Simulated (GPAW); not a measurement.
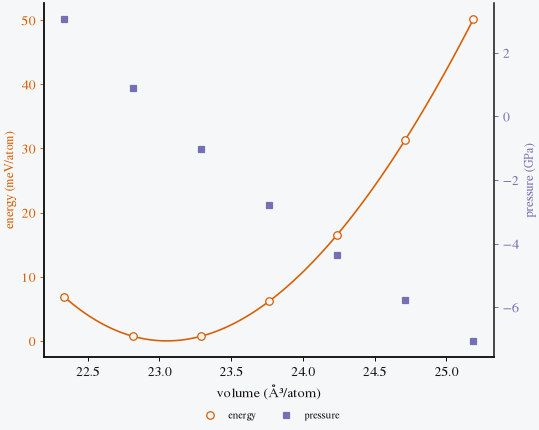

Plotted: energy and pressure against volume for ZrS₂, space group P-3m1 (No. 164).

Cell as given: a = 3.691 Å, b = 3.691 Å, c = 6.041 Å, α = 90.00°, β = 90.00°, γ = 120.00°; 3 atoms.

Computed with GPAW 26.7.0: PAW DFT in plane waves, on a grid or in atomic orbitals, no spin polarisation; energies at scaled volumes of the given cell, shape and fractions fixed, counted from the fit's minimum, third-order Birch-Murnaghan fit. Level: PBEsol.

k mesh 8×8×5; occupations Fermi–Dirac; smearing width 0.05 eV; potentials PAW data sets made by gpaw setup for the functional; wave cutoff 600 eV; program settings basis pw.

Tabulate the plotted points.

```tsv
volume (Å³/atom)	energy (meV/atom)	pressure (GPa)
22.34	6.84	3.05
22.81	0.74	0.90
23.29	0.70	-1.04
23.76	6.15	-2.79
24.24	16.51	-4.36
24.71	31.33	-5.78
25.19	50.13	-7.06
```

Note: the atomic fractions, and in a volume scan the shape, are frozen while scaling, which makes layered, chain and framework solids too stiff.

Timing: the PBEsol equation of state behind this (3 atoms in its input) took 11 min of wall time on one thread of Intel Xeon at 2.5 GHz (Skylake/Cascade Lake). The host was shared, so the time is rough.
